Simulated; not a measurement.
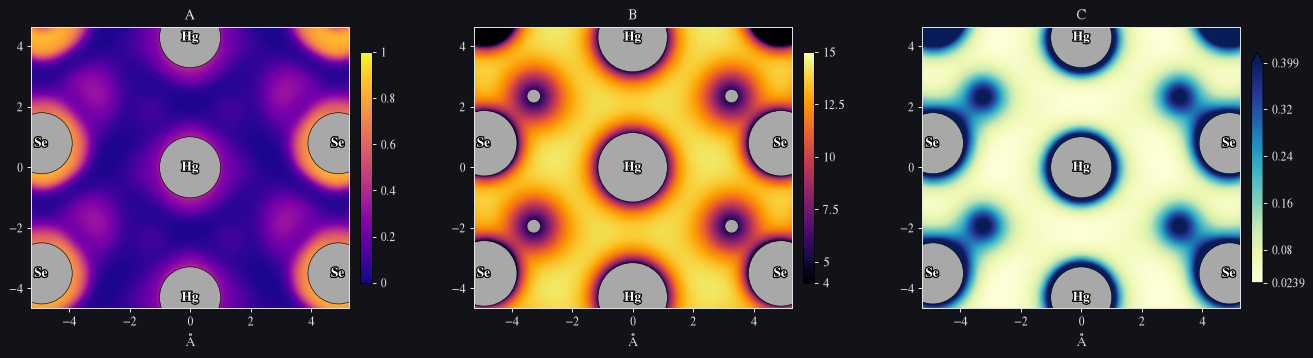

HgSe: 3 fields on the (11̄0) plane of the conventional cell, with unlabelled colour scales. Grey discs cover the atomic cores.

Space group P3₂21; a cell that goes back to a database of computed crystals (as listed there, or changed since), not necessarily the ambient phase; started from the database structure prototype, which need not be the ambient phase.

The calculation used an electronic-structure code, DFT, PBE0, plane waves, PAW.

Question: Which field does each panel show? The fields are: electron localisation function, electrostatic potential energy of an electron and valence pseudo-density.

Answer: Panel A: electron localisation function. Panel B: electrostatic potential energy of an electron (low next to the atoms, rising into the space between them). Panel C: valence pseudo-density.

Timing: the PBE0 single point behind this (6 atoms in its input) took 1.8 min of wall time on one NVIDIA H100 GPU, with 2 threads of AMD EPYC 7R13 (Zen 3). The host was shared, so the time is rough. The program was a development build.
